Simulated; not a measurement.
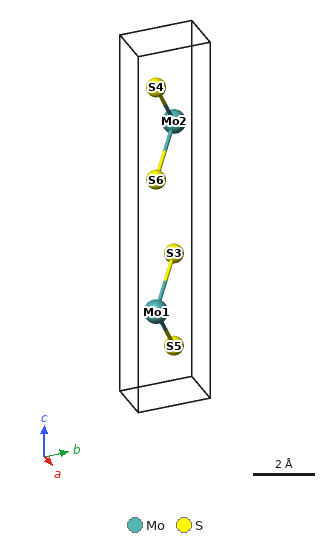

**Figure 1.** The structure as given in the input (ball-and-stick view of the cell of the calculation, seen slightly off an axis; atoms are numbered from 1 in the order of the input).

MoS$_{2}$: geometry relaxation

The run: geometry relaxation of MoS$_{2}$ (6 atoms in the cell). Method and program: DFT, revPBE, dispersion d3bj, plane waves, PAW.

The structure derives from a Materials Project entry. The run did not end well. Figures and captions count atoms from 1; the log counts them from 0 in places.

**The program's output**
```
the start keeps a symmetry that the run doesn't impose, so 6 atoms are moved at random by 1.00e-2 Å, to let the relaxation leave a saddle point. relax.escape_saddle: false keeps them in place
Engine: dft, x86_64-unknown-linux-gnu
Pseudopotentials: kind: paw
Pseudopotential: Mo, paw, valence charge 14, recommended cutoff 420 eV (normal), Mo.paw
Pseudopotential: S, paw, valence charge 6, recommended cutoff 420 eV (normal), S.paw
Functional definition: revPBE
  parameter kappa = 1.245
  parameter beta = 0.06672455060314922
  exchange = pbe_x(kappa = kappa, mu = beta*pi^2/3)
  correlation = pbe_c(beta = beta)
Crystal: 6 atoms, lattice volume = 103.877 Å³
Basis set: ecut = 420 eV, 2009 PW (Γ), exchange–correlation on 48×48×162 points (8 copies of the dense FFT grid, shifted against one another)
Bands: 32, of which v1, the nominal top of the filled ones, is band 26 counted from 1 (25 counted from 0)
Symmetry: 1 space group operations
k-points: 292 of 576 (time reversal used)
Non-local potential: Mo, projectors of the file, l = 0: 3, l = 1: 2, l = 2: 2, l = 3: 1
Non-local potential: S, projectors of the file, l = 0: 2, l = 1: 2, l = 2: 2
PAW form: soft (Blöchl's): semilocal exchange-correlation on the pseudo side does not see the compensation charge
PAW frozen core: Mo, regenerated for the run's functional, and the local potential with it (the file was generated under x = pbe(κ = 0.804, μ = 0.2195149727645171), c = pbe(β = 0.06672455060314922))
PAW frozen core: S, regenerated for the run's functional, and the local potential with it (the file was generated under x = pbe(κ = 0.804, μ = 0.2195149727645171), c = pbe(β = 0.06672455060314922))
PAW one-centre angular grid: Mo, 590 points (default); XC on 64 Gauss nodes
PAW one-centre angular grid: S, 110 points (default); XC on 64 Gauss nodes
Initial density: superposition of atomic densities (neutral atoms: chi_scale 0, normalization atom), corrected by the library's trained network
Initial wavefunctions: pseudopotential atomic-orbital guess
Functional: x = revpbe(κ = 1.245, μ = 0.2195149727645171), c = pbe(β = 0.06672455060314922)
SCF iter   1: F=—  HF=-13550.249210 eV  |F-HF|=—  |Δ(HF+E_count)|=         —  Δρ=5.89e-3  dr2=8.72e-3  ethr=1.77e-3  ⟨swp⟩=7.2  Hψ=41810  notcnv=0
preconditioner: auto → Resta (q_TF=auto, 2.431 Å⁻¹)  ε∞=8.8  [insulator: Δε(μ)=0.809 eV  Ē_g=7.835 eV  σ=0.020 eV  W_gap=1.00  n_scr=26 (ndim 8)  ℏωp=21.9 eV  f_vac=0.010  D(μ)=0.00/eV (n_scr^D=0)  ε∞_Penn≈8.8]
SCF iter   2: F=—  HF=-13550.260346 eV  |F-HF|=—  |Δ(HF+E_count)|=   1.11e-2  Δρ=3.39e-3  dr2=2.95e-3  ethr=1.68e-5  ⟨swp⟩=2.0  Hψ=18222  notcnv=0  defer=466
SCF iter   3: F=—  HF=-13550.266548 eV  |F-HF|=—  |Δ(HF+E_count)|=   6.20e-3  Δρ=2.59e-4  dr2=8.47e-5  ethr=5.66e-6  ⟨swp⟩=2.0  Hψ=14971  notcnv=0  defer=466
SCF iter   4: F=—  HF=-13550.266625 eV  |F-HF|=—  |Δ(HF+E_count)|=   7.67e-5  Δρ=9.30e-5  dr2=1.16e-5  ethr=1.63e-7  ⟨swp⟩=2.1  Hψ=13516  notcnv=0  defer=466
SCF iter   5: F=—  HF=-13550.266644 eV  |F-HF|=—  |Δ(HF+E_count)|=   1.84e-5  Δρ=2.93e-5  dr2=2.44e-6  ethr=2.24e-8  ⟨swp⟩=2.0  Hψ=13989  notcnv=0  defer=466
SCF iter   6: F=—  HF=-13550.266647 eV  |F-HF|=—  |Δ(HF+E_count)|=   3.34e-6  Δρ=1.10e-5  dr2=3.35e-7  ethr=4.70e-9  ⟨swp⟩=2.0  Hψ=14114  notcnv=0  defer=466
SCF iter   7: F=-13550.266647 eV  HF=-13550.266647 eV  |F-HF|=3.66e-9  |Δ(HF+E_count)|=   1.56e-7  Δρ=2.01e-6  dr2=3.31e-9  ethr=1.92e-10  ⟨swp⟩=8.8  Hψ=40028  notcnv=0
SCF 1 converged in 7 iterations: F = -13550.266647 eV  dr2 = 3.31e-9
  greatest PAW one-centre occupation: 0.998 electrons in one spin orbital (limit 2), on the Mo atom at site 0 (counted from 0), in its partial waves of l = 0
relax step   1: F+E_penalty+E_count = -13550.26664705 eV  Δ(F+E_penalty+E_count) = +0.000e0 eV  max|allowed force component| = 3.261e-1 eV/Å  Δτ_max = 0.0000 Å  P = -2.174 GPa  Ω = 103.877 Å³  (7 SCF iters, dr2 threshold 1.00e-7 eV, accepted)
Crystal: 6 atoms, lattice volume = 95.435 Å³
Basis set: ecut = 420 eV, 1863 PW (Γ), exchange–correlation on 48×48×162 points (8 copies of the dense FFT grid, shifted against one another)
Initial density: handed on by an earlier stage of this run
Initial wavefunctions: those handed on with the density
iter 1 solved again at ethr=1.69e-4 eV; its pass at ethr=3.10e-3 eV (dr2=8.81e-2 eV) is discarded
SCF iter   1: F=—  HF=-13550.280195 eV  |F-HF|=—  |Δ(HF+E_count)|=         —  Δρ=8.94e-3  dr2=8.46e-2  ethr=1.69e-4  ⟨swp⟩=1.8  Hψ=54282  notcnv=0
preconditioner: auto → Resta (q_TF=auto, 2.466 Å⁻¹)  ε∞=9.1  [insulator: Δε(μ)=0.401 eV  Ē_g=8.018 eV  σ=0.020 eV  W_gap=1.00  n_scr=26 (ndim 8)  ℏωp=22.8 eV  f_vac=0.000  D(μ)=0.00/eV (n_scr^D=0)  ε∞_Penn≈9.1]
SCF iter   2: F=—  HF=-13550.265639 eV  |F-HF|=—  |Δ(HF+E_count)|=   1.46e-2  Δρ=4.99e-3  dr2=2.48e-2  ethr=1.63e-4  ⟨swp⟩=1.6  Hψ=11277  notcnv=0
SCF iter   3: F=—  HF=-13550.261393 eV  |F-HF|=—  |Δ(HF+E_count)|=   4.25e-3  Δρ=9.21e-4  dr2=9.81e-4  ethr=4.77e-5  ⟨swp⟩=2.3  Hψ=15471  notcnv=0
SCF iter   4: F=—  HF=-13550.261835 eV  |F-HF|=—  |Δ(HF+E_count)|=   4.41e-4  Δρ=1.98e-4  dr2=5.82e-5  ethr=1.89e-6  ⟨swp⟩=2.0  Hψ=14352  notcnv=0
SCF iter   5: F=—  HF=-13550.261938 eV  |F-HF|=—  |Δ(HF+E_count)|=   1.03e-4  Δρ=5.76e-5  dr2=3.99e-6  ethr=1.12e-7  ⟨swp⟩=2.0  Hψ=14429  notcnv=0
```

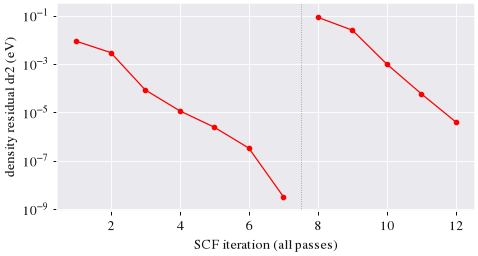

**Figure 2.** Convergence of the self-consistent field: density residual dr2 against the SCF iteration. Dotted lines part the SCF passes that the log prints in full.

This output came from the following input.

**Input file**
```yaml
crystal:
  lattice:
    - [3.1492859261, 0.0, 0.0]
    - [-1.5746429631, 2.7273616158, 0.0]
    - [0.0, 0.0, 12.0938862292]
  atoms:
    - { symbol: Mo, position: [0.6666666667, 0.3333333333, 0.249782775] }
    - { symbol: Mo, position: [0.3333333333, 0.6666666667, 0.750217225] }
    - { symbol: S, position: [0.3333333333, 0.6666666667, 0.3792579737] }
    - { symbol: S, position: [0.6666666667, 0.3333333333, 0.8796916104] }
    - { symbol: S, position: [0.3333333333, 0.6666666667, 0.1203083896] }
    - { symbol: S, position: [0.6666666667, 0.3333333333, 0.6207420263] }
  symmetry: { detect: false }
basis:
  ecutwfc: 420
kpoints:
  mp_grid: { grid: [12, 12, 4] }
hamiltonian:
  xc: revpbe
  dispersion: d3bj
scf:
  occupations: { method: gaussian, width: 0.02 }
output:
  forces: true
  eigenvalues: true
  stress: true
relax:
  adjacent_minimum: "off"
  f_tol: 0.005
  max_steps: 80
  cell: { stress_tol: 0.05 }
```

Run as:
```bash
dft run input.yaml --threads 1 --pin off --max-ram 2560MiB --backend cpu --events-out ev --progress --plain --runs-dir out
```

**Outcome**

```csv
quantity,value
outcome,stopped at the time limit
space group (tolerance 0.01 Å),P-3m1 (164)
hardware,"1 thread of Intel Xeon @ 2.70GHz, 189 GiB of memory available, shared host"
wall time,2.1 min
peak memory,0.94 GiB
```

**Diagnosis**

Settings noted for this run: hamiltonian.xc set to revpbe (from pbe); crystal.symmetry set to {"detect": false}. The run was cut off by its time limit, so the output is incomplete.
